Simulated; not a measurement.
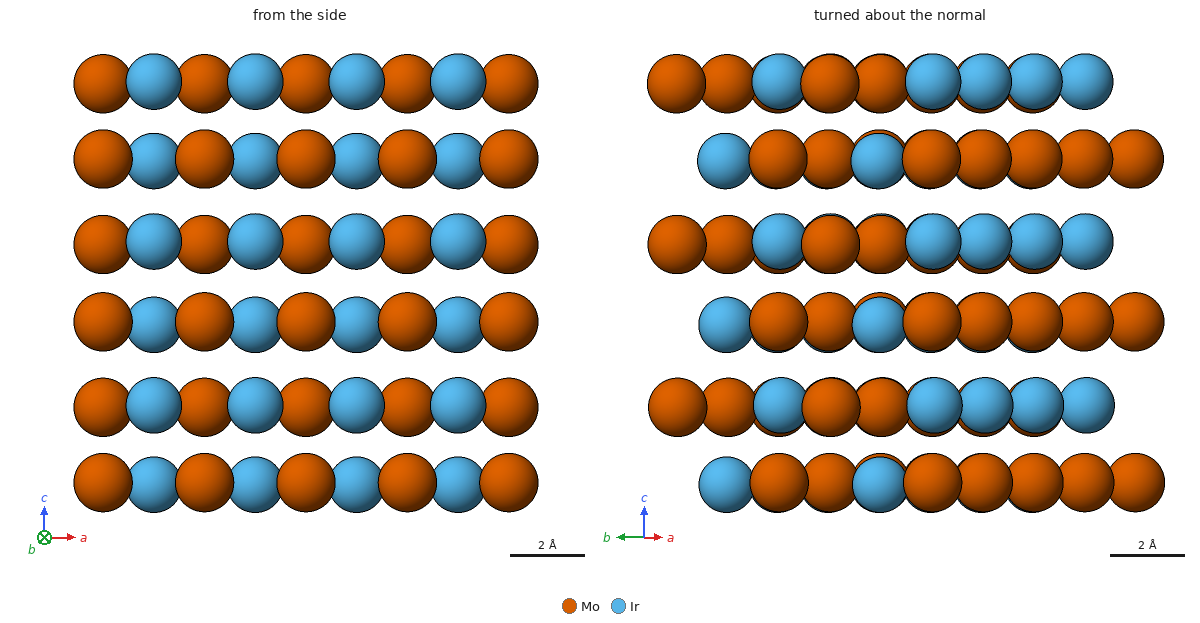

A spheres-only picture of a periodic slab, seen from the side and turned about the normal. The surface normal points up in side views; the vacuum is left out. 4×2 cells are drawn in the plane, with atoms at the edges repeated.

The cell holds 6 Mo, 6 Ir. The slab was cut from bulk MoIr (Pmma).

> Which elements lie outermost on each side?

The top face ends in Ir and Mo, the bottom face in Ir and Mo. The two faces are alike.

> Give the thickness from the bottom atom to the top atom.

About 11 Å from the lowest to the highest atom.

> How are the atomic planes stacked?

Six planes: MoIr / MoIr / MoIr / MoIr / MoIr / MoIr.

> Give the Miller indices of the face.

(1 0 0).

Run with DFT PBE, scalar-relativistic, plane waves, PAW and these settings: a basis cut at 420 eV, Brillouin-zone sampling on a 12×7×1 mesh, Gaussian smearing of 0.1 eV, no spin polarisation.

> How large is the work function at the top and at the bottom?

4.78 eV on both faces.

Provenance: a structure as deposited in the Crystallography Open Database, from which, or from its relaxed cell, a slab was cut. The atoms were relaxed in a fixed cell with the program, DFT PBE, scalar-relativistic, plane waves, PAW.

The PBE relaxation behind this (12 atoms in its input) took 4.7 min (wall time) on 4 threads of Arm Neoverse V1, with a peak memory of 1.6 GiB. Command: `dft run input.yaml --threads 4 --pin off --max-ram 10240MiB --backend cpu --events-out ev --progress --plain --runs-dir out`. The host was shared, so the time is rough. The program was a development build.
